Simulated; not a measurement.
## Electronic structure of Ba6GdTi5O18 (cell with a defect) in real space

Input

```
crystal:
  lattice:
    - [3.9725052574, 0.0, -5.830770831]
    - [-3.9725052574, 0.0, -5.830770831]
    - [0.0, 8.6713335263, -2.9153854155]
  atoms:
    - { symbol: Ba, position: [0.329195786, 0.329195786, 0.6666666667] }
    - { symbol: Ba, position: [0.1625291194, 0.1625291194, 0.3333333333] }
    - { symbol: Ba, position: [0.9958624527, 0.9958624527, 0.0] }
    - { symbol: Ba, position: [0.829195786, 0.829195786, 0.6666666667] }
    - { symbol: Ba, position: [0.6625291194, 0.6625291194, 0.3333333333] }
    - { symbol: Ba, position: [0.4958624527, 0.4958624527, 1.0] }
    - { symbol: Gd, position: [0.8211042991, 0.3211042991, 0.6666666667], spin: 7.0 }
    - { symbol: Ti, position: [0.6544376325, 0.1544376325, 0.3333333333] }
    - { symbol: Ti, position: [0.4877709658, 0.9877709658, 0.0] }
    - { symbol: Ti, position: [0.3211042991, 0.8211042991, 0.6666666667] }
    - { symbol: Ti, position: [0.1544376325, 0.6544376325, 0.3333333333] }
    - { symbol: Ti, position: [0.9877709658, 0.4877709658, 0.0] }
    - { symbol: O, position: [0.6772869823, 0.1772869823, 0.82774156] }
    - { symbol: O, position: [0.5106203157, 0.0106203157, 0.4944082266] }
    - { symbol: O, position: [0.343953649, 0.843953649, 0.1610748933] }
    - { symbol: O, position: [0.1772869823, 0.6772869823, 0.82774156] }
    - { symbol: O, position: [0.0106203157, 0.5106203157, 0.4944082266] }
    - { symbol: O, position: [0.843953649, 0.343953649, 0.1610748933] }
    - { symbol: O, position: [0.757824429, 0.257824429, 0.5055917734] }
    - { symbol: O, position: [0.5911577623, 0.0911577623, 0.17225844] }
    - { symbol: O, position: [0.4244910956, 0.9244910956, 0.8389251067] }
    - { symbol: O, position: [0.257824429, 0.757824429, 0.5055917734] }
    - { symbol: O, position: [0.0911577623, 0.5911577623, 0.17225844] }
    - { symbol: O, position: [0.9244910956, 0.4244910956, 0.8389251067] }
    - { symbol: O, position: [0.5913051702, 0.5913051702, 0.6666666667] }
    - { symbol: O, position: [0.4246385035, 0.4246385035, 0.3333333333] }
    - { symbol: O, position: [0.2579718369, 0.2579718369, 1.0] }
    - { symbol: O, position: [0.0913051702, 0.0913051702, 0.6666666667] }
    - { symbol: O, position: [0.9246385035, 0.9246385035, 0.3333333333] }
    - { symbol: O, position: [0.7579718369, 0.7579718369, 1.0] }
  host:
    lattice:
      - [3.9725052574, 0.0, 0.0]
      - [0.0, 2.8904445088, 2.9153854155]
      - [0.0, -2.8904445088, 2.9153854155]
    atoms:
      - { symbol: Ba, position: [0.0, 0.0082750946, 0.0082750946] }
      - { symbol: Ti, position: [0.5, 0.5244580684, 0.5244580684] }
      - { symbol: O, position: [0.5, 0.9731675953, 0.4899429154] }
      - { symbol: O, position: [0.5, 0.4899429154, 0.9731675953] }
      - { symbol: O, position: [0.0, 0.4840563263, 0.4840563263] }
basis:
  ecutwfc: 420
  xc_grid: 2
kpoints:
  mp_grid: { grid: [2, 2, 2], shift: [0.5, 0.5, 0.5] }
hamiltonian:
  xc: pbe
scf:
  occupations: { method: gaussian, width: 0.02 }
  lower_state_search: "off"
output:
  forces: true
  stress: false
  eigenvalues: true
  populations: true
  hubbard: { sites: [{ species: Gd, l: f }] }
  charged_corrections: { defect_position: [0.8211043, 0.3211043, 0.66666667] }
  write_density: true
  write_potential: true
  elf: true
  volumetric_format: npy
magnetization:
  spin_polarized: true
relax:
  adjacent_minimum: "off"
  f_tol: 0.03
  max_steps: 40
```

Run with:

```sh
dft run input.yaml --threads 8 --pin off --max-ram 16384MiB --backend cpu --events-out ev --progress --plain --runs-dir out
```

The fields are those of the run's last geometry, not of the input's.

Spin-polarised.

Method: DFT PBE, scalar-relativistic, plane waves, PAW.

Core electrons are frozen (PAW), and the valence fields are smoothed inside the atomic spheres.

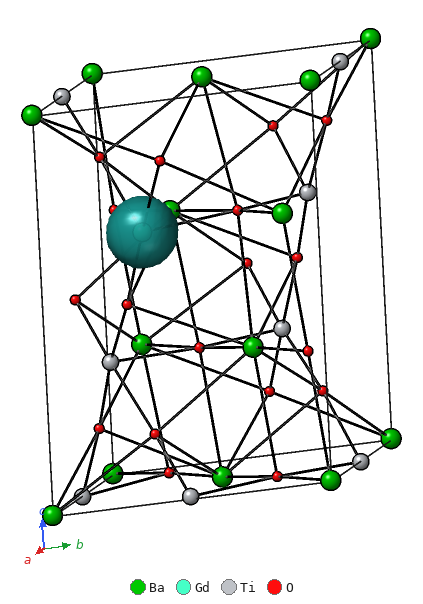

Figure 1. Isosurface of the spin density at +0.6 e/Å³ (teal), seen slightly off an axis. Sticks mark near contacts.

Which atoms carry the moments, and with what signs?

Answer. The spin density sits on Gd: +6.7 μB in one cell of 30 atoms, with smaller moments on O (up to −0.10 μB): a single local moment. The cell of the calculation (30 atoms) carries 6.0 μB of net spin moment.

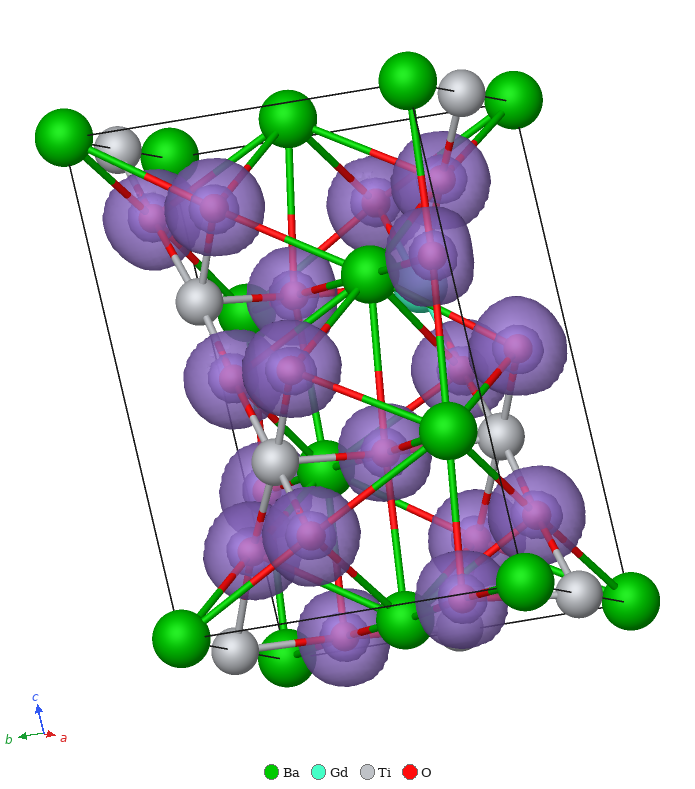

Figure 2. Isosurface of the ELF at 0.75 (purple), seen at an oblique angle. Core shells and regions of very low density are left out. Sticks mark near contacts.

What do the ELF domains correspond to?

Answer. At this value the surface marks out 18 regions wrapped around O (the valence shell of each), counted in one cell of 30 atoms. Regions shared between cells count once. Along the contacts the grid gives the following. Ti–O (1.84 Å): the ELF peaks at about 0.80 in the valence shell of O, 0.6 Å from its nucleus, and is about 0.25 at the midpoint: no shared electron pair shows on this line. Gd–O (2.17 Å): the ELF peaks at about 0.80 in the valence shell of O, 0.6 Å from its nucleus, and drops to about 0.20 between the two atoms (no shared electron pair shows on this line).

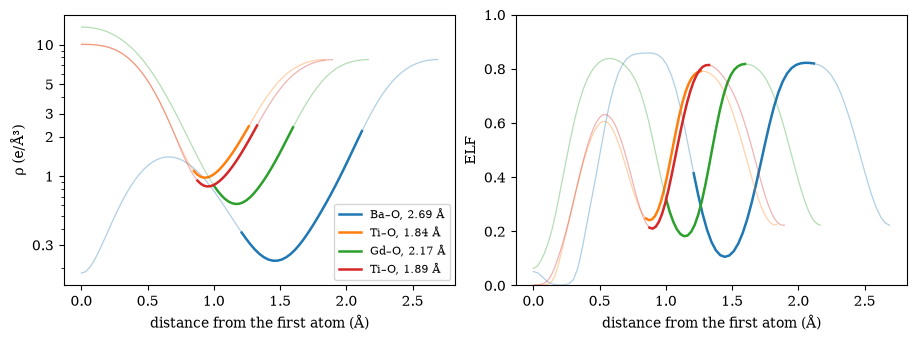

Figure 3. Valence charge density (pseudo) and ELF along straight lines between neighbouring atoms. Thin, pale parts lie inside the atomic spheres.

Compare the contacts.

Answer. Ba–O (2.69 Å): ρ is about 0.26 e/Å³ halfway; the ELF is about 0.15 at the midpoint: no shared electron pair shows on this line.
Ti–O (1.84 Å): ρ at the midpoint is about 0.98 e/Å³; the ELF peaks at about 0.80 in the valence shell of O, 0.6 Å from its nucleus, and is about 0.25 at the midpoint: no localised pair shows between them.
Gd–O (2.17 Å): ρ is about 0.67 e/Å³ halfway; the ELF peaks at about 0.80 in the valence shell of O, 0.6 Å from its nucleus, and drops to about 0.20 between the two atoms: no shared electron pair shows on this line.
Ti–O (1.89 Å): ρ at the midpoint is about 0.84 e/Å³; the ELF peaks at about 0.80 in the valence shell of O, 0.6 Å from its nucleus, and is about 0.25 at the midpoint; no localised pair shows between them.

Does the calculation make it a metal, or give it a gap?

Answer. It has no gap at the Fermi level at this level of theory.

Run time: the PBE relaxation behind this (30 atoms in its input) took 2.1 min on 8 threads of Arm Neoverse V1, with a peak memory of 2 GiB. The machine was shared, so the time is rough. The program was a development build.
